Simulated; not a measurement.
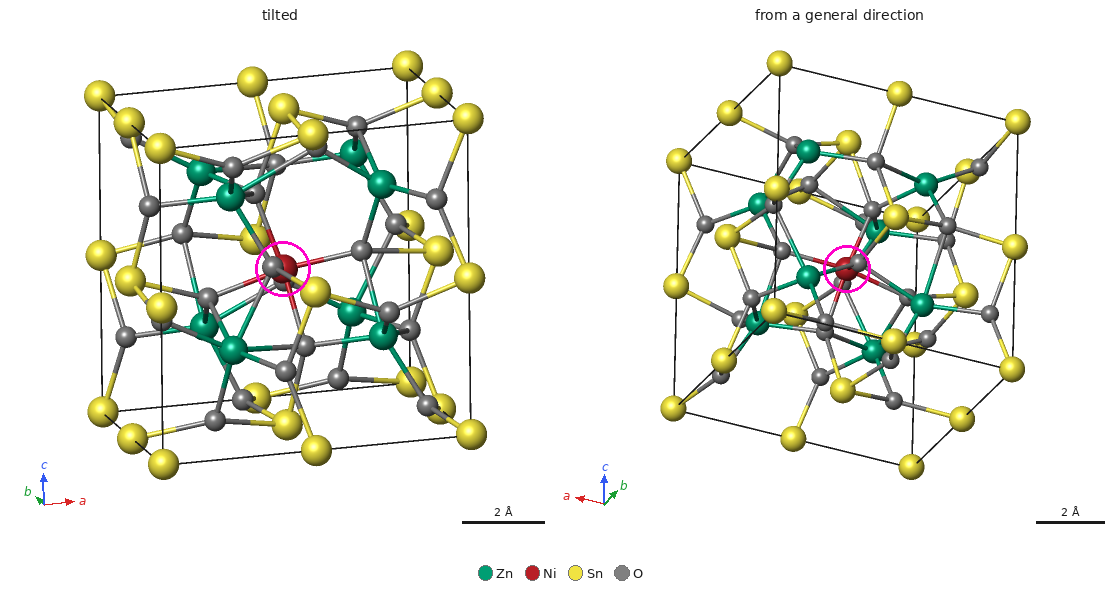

An orthographic ball-and-stick view of the structure, slightly off an axis and from a general direction. Thin lines show the supercell, with boundary atoms drawn in all their periodic places. The host is ZnSnO3, in a cell of 40 sites, and the cell is neutral. A ring marks the defect's site.

Describe the defect.

Nickel on a tin site (a substitutional impurity). It is bonded to six O in a distorted octahedral arrangement at about 2.0 Å.

The numbers come from DFT PBE, scalar-relativistic, plane waves, PAW, using wavefunction cutoff 420 eV, Brillouin-zone sampling on a 2×2×2 mesh, Gaussian smearing of 0.01 eV, collinear spins.

Is the defect spin-polarised?

No net moment in this solution.

The atoms were relaxed in the host's cell with DFT PBE, scalar-relativistic, plane waves, PAW.

Time and hardware: the PBE relaxation behind this (40 atoms in its input) took 6.8 min (wall time) on 4 threads of Intel Xeon Platinum 8175M (Skylake/Cascade Lake), with a peak memory of 2.5 GiB. The machine was shared, so the time is rough. The program was a development build.
